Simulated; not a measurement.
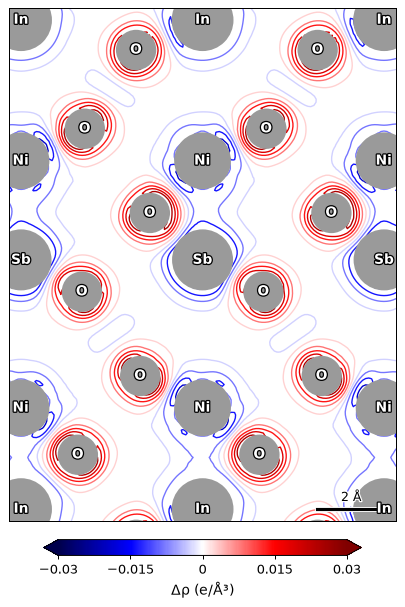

InNi2SbO6: difference of two self-consistent densities at the same geometry, ρ(r2SCAN+U) − ρ(PBE+U), on the (100) plane of the conventional cell of the magnetic structure. Grey discs cover the cores, where the PAW densities can't be compared. Cores are masked to 0.9 Å (In), 0.8 Å (Ni), 0.9 Å (Sb) and 0.6 Å (O).

Space group R3; spin-polarised. Effective Hubbard U: 6.2 eV on Ni d. Spin-orbit coupling, left out here, splits and shifts the levels of such heavy elements, by tenths of an eV up to several eV. The cell comes from a database of computed structures, not from a measurement.

Both runs: unnamed code, scalar-relativistic, plane waves and PAW, same cutoff, k-points and PAW files (made with PBE).

How does the change of level move the electrons?

Against PBE+U, and outside the masked cores, the largest gain lies at the edge of the masked core of O, and the largest loss lies at the edge of the masked core of Ni.
Bader charges are In +1.89, Ni +1.27, Sb +2.83 and O −1.21 e with PBE+U and In +1.99, Ni +1.38, Sb +2.97 and O −1.29 e with r2SCAN+U.
At this volume the pressure is 1 GPa with PBE+U and −5 GPa with r2SCAN+U.
The gap on the mesh is 1.54 eV with PBE+U and 2.12 eV with r2SCAN+U.
The integrated |spin density| goes from 3.8 to 3.9 μB in the cell of the calculation.

Run times: 9.1 min (r2SCAN+U) and 6.2 min (base cell), on 2 threads of Arm Neoverse N1 (shared host).
